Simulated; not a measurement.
Ir

Input file:

```
crystal:
  lattice:
    - [1.9197, -1.9197, 0.0]
    - [1.9197, 0.0, -1.9197]
    - [9.4108508076, 9.4108508076, 9.4108508076]
  atoms:
    - { symbol: Ir, position: [0.6666666667, 0.6666666667, 0.0679823783] }
    - { symbol: Ir, position: [0.0, 0.0, 0.7479421536] }
    - { symbol: Ir, position: [0.3333333333, 0.3333333333, 0.2039743334] }
    - { symbol: Ir, position: [0.6666666667, 0.6666666667, 0.4759582435] }
    - { symbol: Ir, position: [0.0, 0.0, 0.3399662884] }
    - { symbol: Ir, position: [0.3333333333, 0.3333333333, 0.6119501985] }
basis:
  ecutwfc: 420
kpoints:
  mp_grid: { grid: [20, 20, 4] }
hamiltonian:
  xc: pbe
scf:
  occupations: { method: gaussian, width: 0.15 }
output:
  forces: true
  stress: true
  eigenvalues: true
  write_density: true
  write_potential: true
  elf: true
  volumetric_format: npy
```

Command:

```sh
dft run input.yaml --threads 2 --pin off --max-ram 5120MiB --backend cpu --events-out ev --progress --plain --runs-dir out
```

Below, planes, directions and counts refer to the conventional cell (a = 2.71 Å, b = 2.71 Å, c = 16.30 Å, α = 90.00°, β = 90.00°, γ = 120.00°).

Space group P-3m1; not relaxed (largest force 0.4 eV/Å); computed without spin polarisation.

These are results of DFT PBE, scalar-relativistic, plane waves, PAW, not measurements.

What will maps of the valence pseudo-density and electron localisation function show?

Ir–Ir (2.71 Å): ρ is about 0.45 e/Å³ halfway; the ELF is about 0.35 at the midpoint.

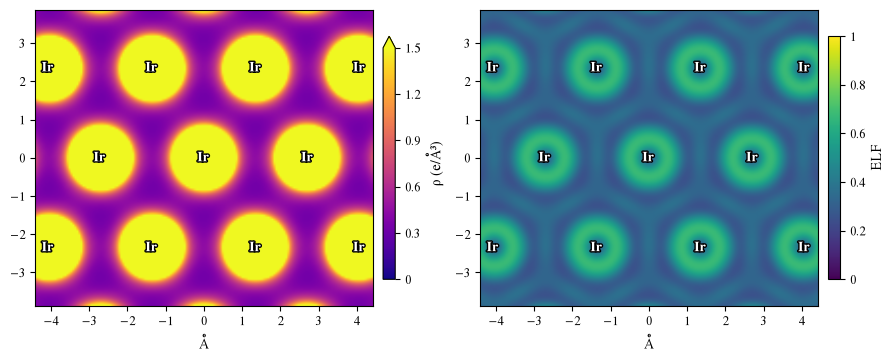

Computed valence pseudo-density and electron localisation function on the (001) plane of the conventional cell, in this order. 

In a PAW calculation such maps are meaningful between the atoms, not at the nuclei.

The PBE single point behind this (6 atoms in its input) took 42 s (wall time) on 2 threads of virtual AMD Turin (Zen 5), with a peak memory of 0.91 GiB. The host was shared, and the program was a development build.
